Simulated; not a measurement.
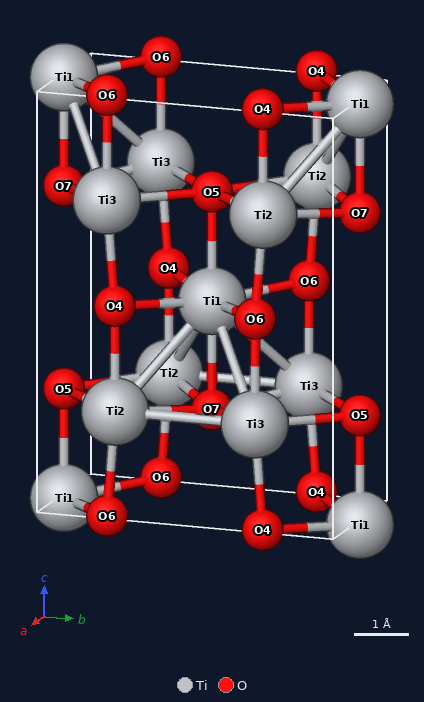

Figure 1. The input geometry (ball-and-stick view of the cell 2 times as large as that of the calculation, set on its symmetry axes, seen slightly off an axis; atoms are numbered from 1 in the order of the input). An atom can appear more than once, as a periodic image.

Single-point calculation of Ti₃O₄

- system: Ti₃O₄ (Amm2, 7 atoms in the cell)
- method: DFT PBEsol, scalar-relativistic, plane waves, PAW, no spin polarisation

The structure derives from a Materials Project entry. It belongs to a series of runs on one base structure; here: mode 1 (-194.0 1/cm) frozen in, largest displacement +0.098 A. Figures and captions count atoms from 1; the log counts them from 0 in places.

### Output
```
Engine: dft, x86_64-unknown-linux-gnu
Pseudopotentials: kind: paw
Pseudopotential: Ti, paw, valence charge 12, recommended cutoff 420 eV (normal), Ti.paw
Pseudopotential: O, paw, valence charge 6, recommended cutoff 420 eV (normal), O.paw
Functional definition: PBEsol
  exchange = pbesol_x
  correlation = pbesol_c
Crystal: 7 atoms, lattice volume = 69.711 Å³
Basis set: ecut = 420 eV, 1341 PW (Γ), exchange–correlation on 72×72×40 points (8 copies of the dense FFT grid, shifted against one another)
Bands: 37, of which v1, the nominal top of the filled ones, is band 30 counted from 1 (29 counted from 0)
Symmetry: 4 space group operations
Space group: Amm2 (ITA 38), of the structure as read, at distance tolerance 4.1e-5 Å
k-points: 168 of 896 (time reversal used)
Non-local potential: Ti, projectors of the file, l = 0: 3, l = 1: 2, l = 2: 3, l = 3: 1
Non-local potential: O, projectors of the file, l = 0: 2, l = 1: 2, l = 2: 1
PAW form: soft (Blöchl's): semilocal exchange-correlation on the pseudo side does not see the compensation charge
PAW frozen core: Ti, regenerated for the run's functional, and the local potential with it (the file was generated under x = pbe(κ = 0.804, μ = 0.2195149727645171), c = pbe(β = 0.06672455060314922))
PAW frozen core: O, regenerated for the run's functional, and the local potential with it (the file was generated under x = pbe(κ = 0.804, μ = 0.2195149727645171), c = pbe(β = 0.06672455060314922))
PAW one-centre angular grid: Ti, 590 points (default); XC on 64 Gauss nodes
PAW one-centre angular grid: O, 110 points (default); XC on 64 Gauss nodes
Initial density: superposition of atomic densities (neutral atoms: chi_scale 0, normalization atom), corrected by the library's trained network
Initial wavefunctions: pseudopotential atomic-orbital guess
Functional: x = pbesol(κ = 0.804, μ = 0.12345679012345678), c = pbesol(β = 0.046)
SCF iter   1: F=—  HF=-9675.094690 eV  |F-HF|=—  |Δ(HF+E_count)|=         —  Δρ=1.77e-2  dr2=1.72e-1  ethr=1.77e-3  ⟨swp⟩=4.8  Hψ=23965  notcnv=0
preconditioner: auto → LDOS  [metal: Δε(μ)=0.020 eV  Ē_g=10.068 eV  σ=0.150 eV  W_gap=0.07  n_scr=26 (ndim 8)  ℏωp=26.7 eV  f_vac=0.038  D(μ)=2.56/eV (n_scr^D=22)  β→1.0]
SCF iter   2: F=—  HF=-9675.082705 eV  |F-HF|=—  |Δ(HF+E_count)|=   1.20e-2  Δρ=1.62e-2  dr2=1.20e-1  ethr=2.87e-4  ⟨swp⟩=3.0  Hψ=16062  notcnv=0  defer=273
SCF iter   3: F=—  HF=-9675.047924 eV  |F-HF|=—  |Δ(HF+E_count)|=   3.48e-2  Δρ=1.19e-3  dr2=7.39e-4  ethr=2.01e-4  ⟨swp⟩=2.0  Hψ=9868  notcnv=0  defer=273
SCF iter   4: F=—  HF=-9675.047964 eV  |F-HF|=—  |Δ(HF+E_count)|=   4.03e-5  Δρ=4.43e-4  dr2=1.17e-4  ethr=1.23e-6  ⟨swp⟩=2.5  Hψ=11978  notcnv=0  defer=273
SCF iter   5: F=—  HF=-9675.047945 eV  |F-HF|=—  |Δ(HF+E_count)|=   1.93e-5  Δρ=7.71e-5  dr2=3.21e-6  ethr=1.95e-7  ⟨swp⟩=2.4  Hψ=9670  notcnv=0  defer=273
SCF iter   6: F=—  HF=-9675.047886 eV  |F-HF|=—  |Δ(HF+E_count)|=   5.96e-5  Δρ=2.40e-5  dr2=2.30e-7  ethr=5.34e-9  ⟨swp⟩=2.3  Hψ=11352  notcnv=0  defer=273
SCF iter   7: F=-9675.047886 eV  HF=-9675.047886 eV  |F-HF|=5.66e-9  |Δ(HF+E_count)|=   4.37e-8  Δρ=5.90e-6  dr2=1.29e-8  ethr=1.67e-10  ⟨swp⟩=14.6  Hψ=44350  notcnv=0
SCF 1 converged in 7 iterations: F = -9675.047886 eV  dr2 = 1.29e-8
  greatest PAW one-centre occupation: 0.999 electrons in one spin orbital (limit 2), on the Ti atom at site 0 (counted from 0), in its partial waves of l = 0
```

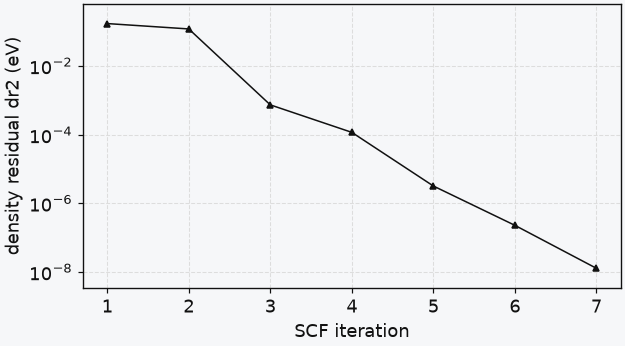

Figure 2. Convergence of the self-consistent field: density residual dr2 against the SCF iteration. The residual falls at every step.

```
SCF converged after 7 iterations
Free energy (F): -9675.047886 eV
Harris-Foulkes:  -9675.047886 eV  (|F-HF|=5.66e-9)
Internal energy: -9675.018418 eV  (E = F + TS)
E sigma→0 (E₀):  -9675.033152 eV
Entropy (-TS):   -0.029468 eV (-4.210 meV/atom)
Fermi energy:    14.395040 eV
--- Per-component energies (eV) ---
  E_band       = -407.792176
  E_kinetic    = 1528.508760
  E_local      = -3714.461801  (includes V_loc(G=0)·N_el)
  E_nonlocal   = 217.787615
  E_hartree    = 1479.696923
  E_xc         = -587.055393
  E_vxc        = -746.132859  (∫ρ·V_xc dr)
  E_paw        = -3676.325016  (= ΣΔE_a)
  E_vpaw       = -652.898314  (= ΣTr[D̂ρ^β])
  E_aug_tail   = 0.010058  (compensation charges beyond the density's cutoff)
  E_ewald      = -4923.738870
  E_core_change = 0.559305  (= ΣΔE_core)
  E_smearing   = -0.029468  (= −TS)
  E_closure    = -0.000000  (closes the sum)
  Σ components = -9675.047886   (vs F -9675.047886, Δ=0.00e0)
--- Forces (eV/Å), atoms counted from 1 ---
  atom   1  Ti     0.00000000    -0.10270777    -0.00000000
  atom   2  Ti    -0.00413895    -0.04511920    -0.00000000
  atom   3  Ti     0.00413895    -0.04511920     0.00000000
  atom   4  O      0.29679598     0.12042133     0.00000000
  atom   5  O      0.00000000    -0.01801971    -0.00000000
  atom   6  O     -0.29679598     0.12042133     0.00000000
  atom   7  O      0.00000000    -0.02980638    -0.00000000
  max |Σ_I F_I| component: 7.04e-5 eV/Å
--- Stress (GPa, compression-positive) ---
       -1.915676       0.000000       0.000000
        0.000000       3.285819       0.000000
        0.000000       0.000000      -1.218399
  P = ⅓ Tr σ = 0.0506 GPa (0.506 kbar)
--- Band table (eV; the first three rows and the last of 168) ---
  k-point 0: bands = ["-43.3682", "-43.2874", "-43.0177", "-20.2905", "-20.0671", "-19.8214", "-19.6576", "-19.5622", "-19.5196", "-19.3541", "-19.3259", "-19.1848", "-6.8783", "-5.8243", "-5.2357", "-4.6727", "5.5233", "5.9590", "7.0706", "7.4176", "7.7171", "8.3811", "8.7851", "9.2417", "9.2902", "10.4683", "10.5328", "10.7286", "11.9057", "14.1040", "14.5951", "15.0322", "15.4556", "15.8360", "16.1022", "16.1221", "16.1494"]
  k-point 1: bands = ["-43.3653", "-43.2856", "-43.0167", "-20.2793", "-20.0561", "-19.8178", "-19.6801", "-19.5602", "-19.5383", "-19.3576", "-19.3515", "-19.1894", "-6.8313", "-5.8012", "-5.2541", "-4.6892", "5.6036", "6.0197", "7.0888", "7.4357", "7.7353", "8.3371", "8.7991", "9.0125", "9.2004", "10.3338", "10.4210", "10.7091", "12.1084", "14.1154", "14.5922", "15.1285", "15.6142", "15.7946", "15.9650", "16.2172", "16.2296"]
  k-point 2: bands = ["-43.3570", "-43.2804", "-43.0137", "-20.2476", "-20.0244", "-19.8088", "-19.7415", "-19.5932", "-19.5511", "-19.4219", "-19.3692", "-19.2039", "-6.7008", "-5.7441", "-5.2952", "-4.7357", "5.8317", "6.1947", "7.1281", "7.4862", "7.7883", "8.2419", "8.5025", "8.8231", "8.9477", "9.8535", "10.2562", "10.6455", "12.6045", "14.1533", "14.5874", "15.3459", "15.6746", "15.6784", "16.0455", "16.4219", "16.4477"]
  k-point 167: bands = ["-43.3062", "-43.2511", "-42.9972", "-20.2824", "-20.1867", "-19.9643", "-19.8897", "-19.6986", "-19.5020", "-19.4483", "-19.4415", "-19.2315", "-6.3563", "-5.5274", "-5.2374", "-4.7094", "5.5139", "6.0059", "7.2119", "7.2686", "7.5495", "7.5812", "8.8558", "9.1764", "9.5948", "9.6768", "9.7028", "9.7210", "12.2028", "12.4027", "15.6308", "16.1455", "16.1929", "16.2658", "16.6669", "16.6909", "16.7812"]
```

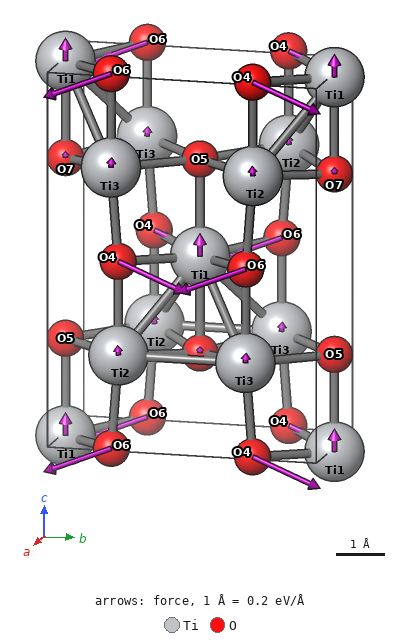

Figure 3. Forces on the atoms as pink arrows (ball-and-stick view of the cell 2 times as large as that of the calculation, set on its symmetry axes, seen slightly off an axis; atoms are numbered from 1 in the order of the input); the smallest are left out. The largest act on O4, O6 (0.32 eV/Å); Ti1 (0.10 eV/Å). The geometry is not a stationary point of this energy.

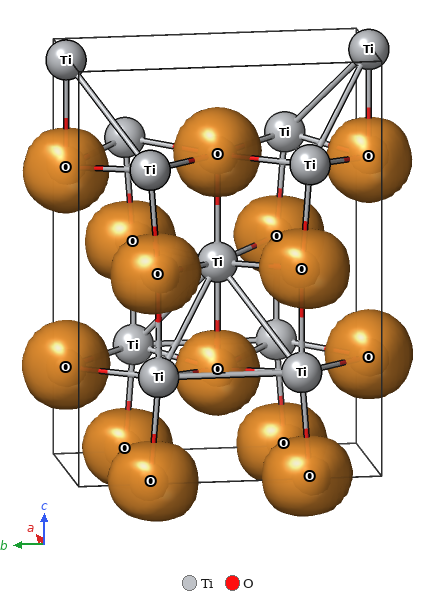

Figure 4. Isosurface of the electron localisation function at 0.7 (orange), seen at an oblique angle. Only the valence region is drawn (cores and ρ < 0.01 e/Å³ removed). Sticks mark near contacts. The outline is the cell set on symmetry axes. Values along some short contacts: Ti–O (2.02 Å): the ELF is about 0.15 at the midpoint (no shared pair; the contact is polar). Ti–Ti (2.75 Å): the ELF is about 0.20 at the midpoint; no shared electron pair. The fields are those of the smooth PAW valence density.

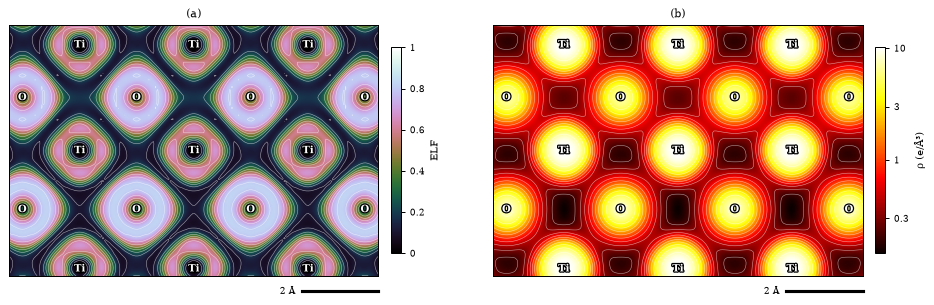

Figure 5. (a) electron localisation function; (b) valence pseudo-density on the (001) plane of the conventional cell. Atoms in the plane: Ti and O. Ti–O (2.03 Å): ρ at the midpoint is about 0.54 e/Å³; the ELF is about 0.15 at the midpoint; a polar contact without a shared pair, in a metal. Ti–Ti (2.75 Å): the density is about 0.24 e/Å³ at the midpoint; the ELF is about 0.20 at the midpoint; no localised pair between them. Ti–O (2.14 Å): ρ is about 0.43 e/Å³ halfway; the ELF is about 0.15 at the midpoint; a polar contact without a shared pair, in a metal. Away from the nuclei the density in this plane falls to 0.15 e/Å³ at its lowest. The strong features right at Ti lie inside the PAW spheres (semicore, d or f shells) and say nothing about bonding.

This output came from the following input.

### The input
```yaml
crystal:
  lattice:
    - [2.9128162305, -4.0303540204, 0.0]
    - [2.9128162305, 4.0303540204, 0.0]
    - [0.0, 0.0, 2.9690273776]
  atoms:
    - { symbol: Ti, position: [-0.0110579039, 0.0110579039, 0.5] }
    - { symbol: Ti, position: [0.5206262911, 0.0074066942, 0.0] }
    - { symbol: Ti, position: [-0.0074066942, 0.4793737089, 0.0] }
    - { symbol: O, position: [0.7697445275, 0.7558220941, 0.0] }
    - { symbol: O, position: [0.2486815815, 0.7513184185, 0.5] }
    - { symbol: O, position: [0.2441779059, 0.2302554725, 0.0] }
    - { symbol: O, position: [0.7309284711, 0.2690715289, 0.5] }
basis:
  ecutwfc: 420
kpoints:
  mp_grid: { grid: [8, 8, 14] }
hamiltonian:
  xc: pbesol
scf:
  occupations: { method: gaussian, width: 0.15 }
output:
  forces: true
  stress: true
  eigenvalues: true
  write_density: true
  write_potential: true
  elf: true
  volumetric_format: npy
```

Run as:
```bash
dft run input.yaml --threads 2 --pin off --max-ram 5120MiB --backend cpu --events-out ev --progress --plain --runs-dir out
```

### Results in brief

```csv
quantity,value
outcome,converged
space group (tolerance 0.01 Å),Amm2 (38)
electrons treated,60
free energy,−9675.0479 eV
Fermi energy,14.395 eV
gap on the k-point mesh,none (metallic)
pressure,0.05 GPa
largest force (length of the vector),0.320 eV/Å
hardware,"2 threads of Intel Xeon @ 2.50GHz (Skylake/Cascade Lake), 189 GiB of memory available, shared host"
wall time,53 s (CPU time 1.7 min)
peak memory,0.61 GiB
```
